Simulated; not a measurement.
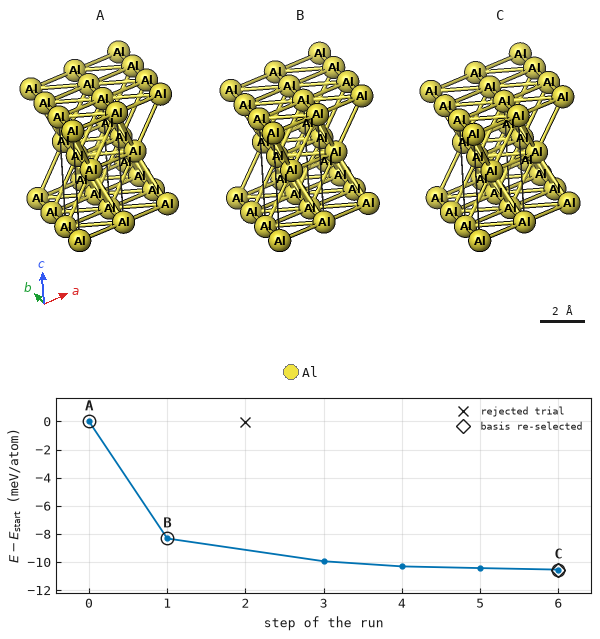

Frames of a relaxation of solid Al (set up in R-3m), marked on the history of the run. Style: ball-and-stick. Shown: the reduced cell, repeated 2 × 3 × 1 with one cell outlined, slightly off an axis. Lengths and directions refer to the drawn axes.

Case: 6 of 6 H taken out, relaxed.

The calculation used an electronic-structure code, DFT PBE, scalar-relativistic, plane waves, PAW.

Input file:
```yaml
crystal:
  lattice:
    - [1.4093532703, 0.81369049, 4.7979273259]
    - [-1.4093532703, 0.81369049, 4.7979273259]
    - [0.0, -1.62738098, 4.7979273259]
  atoms:
    - { symbol: Al, position: [0.0, 0.0, 0.0] }
    - { symbol: Al, position: [0.5, 0.5, 0.5] }
basis:
  ecutwfc: 420
kpoints:
  mp_grid: { grid: [12, 12, 12] }
hamiltonian:
  xc: pbe
scf:
  occupations: { method: gaussian, width: 0.1 }
output:
  forces: true
  stress: true
  eigenvalues: true
relax:
  adjacent_minimum: "off"
  f_tol: 0.025
  max_steps: 70
  cell: { stress_tol: 0.12 }
```

Run as
```bash
dft run input.yaml --threads 2 --pin off --max-ram 5120MiB --backend cpu --events-out ev --progress --plain --runs-dir out
```

> What happens along the run?

The energy falls by 10.5 meV per atom in 4 accepted moves (6 points after the start). All forces vanish by symmetry, so only the cell relaxes. Pressure: 0.13 GPa at the start and 0.00 GPa at the end. The line search rejected the trial step at point 2 of the run, counted from 0. The SCF was repeated once at an unchanged geometry on a basis and grid sized afresh for the cell, which shifted the energy by 0.1 meV per atom at most. The atoms keep their places relative to the cell (all moves are under 0.005 Å). The drawn cell changes at constant volume: a = b 2.819 → 2.869 Å (+1.8 %), c 5.066 → 4.917 Å (−2.9 %), α 73.8° → 73.0°, β 73.8° → 73.0°. Near-neighbour distances that change, for instance: Al1–Al2 2.899 → 2.846 Å, Al1–Al1 2.819 → 2.869 Å. The space group, which depends on the tolerance, stays R-3m (No. 166). Energy changes below include the shifts from bases selected anew. From step 0 to 1: volume −0.3 %, energy −8.3 meV per atom. From step 1 to 6: volume +0.2 %, energy −2.2 meV per atom.

```
step  E − E(0), meV/atom  pressure, GPa  volume, Å³/atom                      note
   0                0.00           0.13           16.506                          
   1               -8.32           0.20           16.464                          
   2               -0.07           0.31           16.517                  rejected
   3               -9.94          -0.64           16.640                          
   4              -10.30           0.34           16.432                          
   5              -10.42          -0.01           16.500                          
   6              -10.53           0.00           16.500  same geometry, new basis
```

Run time: the PBE cell relaxation behind this (2 atoms in its input) took 6.6 s of wall time on 2 threads of Intel Xeon Platinum 8488C (Sapphire Rapids), with a peak memory of 0.41 GiB. The host was shared with other jobs. The program was a development build.
